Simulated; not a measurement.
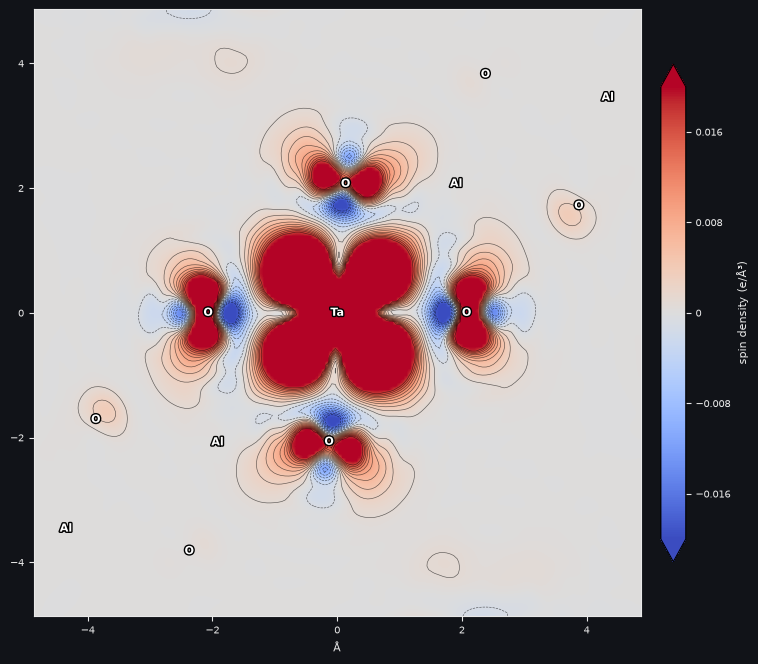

Figure 1: Ta on an aluminium site in Al2O3 (40-site supercell, charge +1 at the neutral defect's positions). Spin density (up less down): a map on a plane through the defect site (centre) and two of its neighbours; periodic copies of the defect may show near the edges.

Host space group R-3; k mesh 3×3×3, Gaussian smearing of 0.05 eV; spin-polarised; the charge is compensated by a uniform background, with no correction for the cell's size. The host cell comes from a database of computed structures, not from a measurement. Periodic copies of the defect are only 7.1 Å apart, so its states may overlap. The defect started at one place with small seeded moments; other sites and spin states weren't tried.

Level of theory: DFT PBE, scalar-relativistic, plane waves, PAW.

In a PAW calculation such maps are meaningful between the atoms, not at the nuclei.

How large is the moment, and where does it sit?

The supercell carries 1.0 μB. The unpaired spin is localised: over 95 % of it stands above the even share that like atoms far from the site hold, and about 95 % lies on the seven atoms within 2.1 Å of the site, out of 40. The largest shares are on the Ta atom at the site (60 %) and four O atoms 2.1 Å from the site (25 % together). Shares are sums over atomic cells sized by the Bader volumes, so neighbours' cells catch the tails of the central atom's orbitals, and their own moments can be near zero or opposite.

Run times: 3 timed runs behind this (inputs of 40 atoms) took 5.2 s to 12 min of wall time each, on 4 threads of Arm Neoverse V2. Launch command: `dft run input.yaml --threads 4 --pin off --max-ram 10240MiB --backend cpu --events-out ev --progress --plain --runs-dir out`. The machines were shared, so the times are rough. The program was a development build.
